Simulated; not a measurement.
YIn23P24 (cell with a defect)

Input file:

```
crystal:
  lattice:
    - [-8.4125513181, 0.0, -6.9050500627]
    - [4.2062756591, 7.2854831521, -6.9050500627]
    - [4.2062756591, -7.2854831521, -6.9050500627]
  atoms:
    - { symbol: "Y", position: [0.4999438536, 0.3332771869, 0.6666105203] }
    - { symbol: In, position: [0.1666105203, 0.9999438536, 0.3332771869] }
    - { symbol: In, position: [0.3332771869, 0.1666105203, 0.9999438536] }
    - { symbol: In, position: [0.8332771869, 0.1666105203, 0.4999438536] }
    - { symbol: In, position: [0.3332771869, 0.6666105203, 0.4999438536] }
    - { symbol: In, position: [0.9999438536, 0.3332771869, 0.1666105203] }
    - { symbol: In, position: [0.6666105203, 0.9999438536, 0.8332771869] }
    - { symbol: In, position: [0.4999438536, 0.8332771869, 0.1666105203] }
    - { symbol: In, position: [0.1666105203, 0.4999438536, 0.8332771869] }
    - { symbol: In, position: [0.9999438536, 0.8332771869, 0.6666105203] }
    - { symbol: In, position: [0.6666105203, 0.4999438536, 0.3332771869] }
    - { symbol: In, position: [0.8332771869, 0.6666105203, 0.9999438536] }
    - { symbol: In, position: [0.8332771869, 0.4999438536, 0.6666105203] }
    - { symbol: In, position: [0.4999438536, 0.1666105203, 0.3332771869] }
    - { symbol: In, position: [0.6666105203, 0.3332771869, 0.9999438536] }
    - { symbol: In, position: [0.1666105203, 0.3332771869, 0.4999438536] }
    - { symbol: In, position: [0.6666105203, 0.8332771869, 0.4999438536] }
    - { symbol: In, position: [0.3332771869, 0.4999438536, 0.1666105203] }
    - { symbol: In, position: [0.9999438536, 0.1666105203, 0.8332771869] }
    - { symbol: In, position: [0.8332771869, 0.9999438536, 0.1666105203] }
    - { symbol: In, position: [0.4999438536, 0.6666105203, 0.8332771869] }
    - { symbol: In, position: [0.3332771869, 0.9999438536, 0.6666105203] }
    - { symbol: In, position: [0.9999438536, 0.6666105203, 0.3332771869] }
    - { symbol: In, position: [0.1666105203, 0.8332771869, 0.9999438536] }
    - { symbol: P, position: [0.3750558131, 0.2083891464, 0.5417224797] }
    - { symbol: P, position: [0.0417224797, 0.8750558131, 0.2083891464] }
    - { symbol: P, position: [0.2083891464, 0.0417224797, 0.8750558131] }
    - { symbol: P, position: [0.7083891464, 0.0417224797, 0.3750558131] }
    - { symbol: P, position: [0.2083891464, 0.5417224797, 0.3750558131] }
    - { symbol: P, position: [0.8750558131, 0.2083891464, 0.0417224797] }
    - { symbol: P, position: [0.5417224797, 0.8750558131, 0.7083891464] }
    - { symbol: P, position: [0.3750558131, 0.7083891464, 0.0417224797] }
    - { symbol: P, position: [0.0417224797, 0.3750558131, 0.7083891464] }
    - { symbol: P, position: [0.8750558131, 0.7083891464, 0.5417224797] }
    - { symbol: P, position: [0.5417224797, 0.3750558131, 0.2083891464] }
    - { symbol: P, position: [0.7083891464, 0.5417224797, 0.8750558131] }
    - { symbol: P, position: [0.7083891464, 0.3750558131, 0.5417224797] }
    - { symbol: P, position: [0.3750558131, 0.0417224797, 0.2083891464] }
    - { symbol: P, position: [0.5417224797, 0.2083891464, 0.8750558131] }
    - { symbol: P, position: [0.0417224797, 0.2083891464, 0.3750558131] }
    - { symbol: P, position: [0.5417224797, 0.7083891464, 0.3750558131] }
    - { symbol: P, position: [0.2083891464, 0.3750558131, 0.0417224797] }
    - { symbol: P, position: [0.8750558131, 0.0417224797, 0.7083891464] }
    - { symbol: P, position: [0.7083891464, 0.8750558131, 0.0417224797] }
    - { symbol: P, position: [0.3750558131, 0.5417224797, 0.7083891464] }
    - { symbol: P, position: [0.2083891464, 0.8750558131, 0.5417224797] }
    - { symbol: P, position: [0.8750558131, 0.5417224797, 0.2083891464] }
    - { symbol: P, position: [0.0417224797, 0.7083891464, 0.8750558131] }
  host:
    lattice:
      - [4.2062756591, 0.0, 0.0]
      - [-2.1031378295, 3.6427415761, 0.0]
      - [0.0, 0.0, 6.9050500627]
    atoms:
      - { symbol: In, position: [0.6666666667, 0.3333333333, 0.5001684392] }
      - { symbol: In, position: [0.3333333333, 0.6666666667, 0.0001684392] }
      - { symbol: P, position: [0.6666666667, 0.3333333333, 0.8748325608] }
      - { symbol: P, position: [0.3333333333, 0.6666666667, 0.3748325608] }
basis:
  ecutwfc: 420
  xc_grid: 2
kpoints:
  mp_grid: { grid: [2, 2, 2], shift: [0.5, 0.5, 0.5] }
hamiltonian:
  xc: pbe
scf:
  occupations: { method: gaussian, width: 0.01 }
output:
  forces: true
  stress: false
  eigenvalues: true
  charged_corrections:
    defect_position: [0.49994385, 0.33327719, 0.66661052]
    epsilon: [[13.8952, 0.0, 0.0], [0.0, 13.8952, 0.0], [0.0, 0.0, 14.9082]]
  write_density: true
  write_potential: true
  elf: true
  volumetric_format: npy
relax:
  adjacent_minimum: "off"
  f_tol: 0.025
  max_steps: 45
```

Launched as:

```sh
dft run input.yaml --threads 4 --pin off --max-ram 6144MiB --backend cpu --events-out ev --progress --plain --runs-dir out
```

The fields are those of the relaxed geometry.

Computed with an electronic-structure code, DFT PBE, scalar-relativistic, plane waves, PAW.

In a PAW calculation such maps are meaningful between the atoms, not at the nuclei.

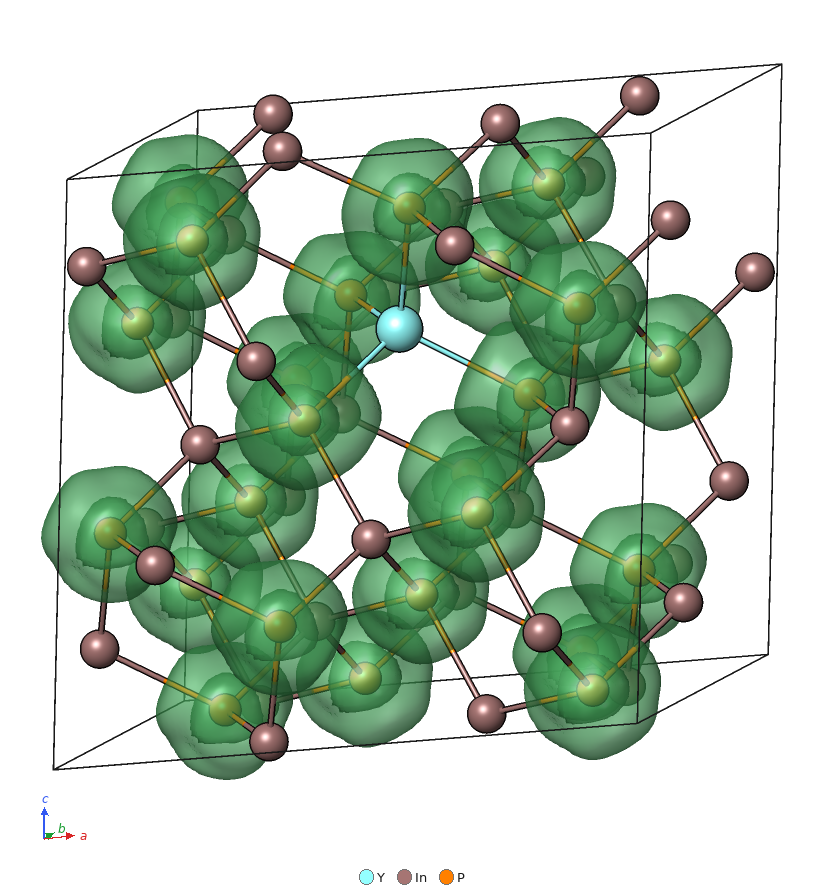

Figure 1. Isosurface of the ELF at 0.7 (green), seen slightly off an axis. Only the valence region is drawn (cores and ρ < 0.01 e/Å³ removed). Sticks mark near contacts.

Describe the localisation domains.

The ELF exceeds this value in 24 regions wrapped around P (the valence shell of each), counted in one cell of 48 atoms. Regions shared between cells count once. Along the contacts the grid gives the following. In–P (2.56 Å): the ELF peaks at about 0.90 in the valence shell of P, 0.9 Å from its nucleus, and is about 0.55 at the midpoint. Y–P (2.69 Å): the ELF peaks at about 0.90 in the valence shell of P, 0.9 Å from its nucleus, and is about 0.50 at the midpoint.

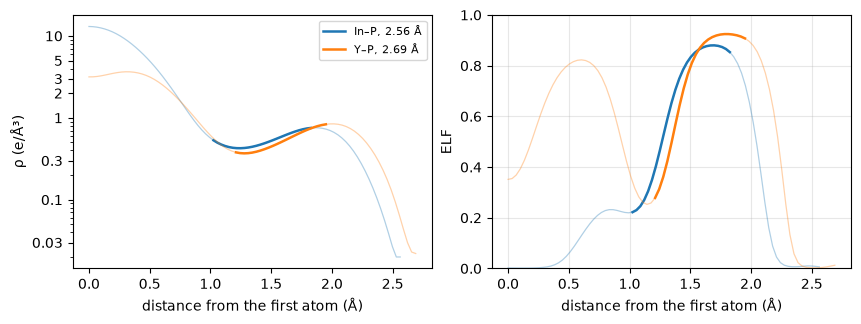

Figure 2. Valence pseudo-density and ELF along straight lines between neighbouring atoms. Thin, pale parts lie inside the atomic spheres.

What can be read from the curves?

In–P (2.56 Å): the density is about 0.43 e/Å³ at the midpoint; the ELF peaks at about 0.90 in the valence shell of P, 0.9 Å from its nucleus, and is about 0.55 at the midpoint.
Y–P (2.69 Å): ρ is about 0.38 e/Å³ halfway; the ELF peaks at about 0.90 in the valence shell of P, 0.9 Å from its nucleus, and is about 0.50 at the midpoint.

Does the calculation make it a metal, or give it a gap?

It is gapped, with a Kohn–Sham gap of 1.6 eV on the k-point mesh, an upper bound to the gap of this method.

Run time: a run of the PBE relaxation behind this (48 atoms in its input) needed 3.7 min of wall time on 4 threads of Arm Neoverse V1, with a peak memory of 3.2 GiB. The machine was shared, and the program was a development build.
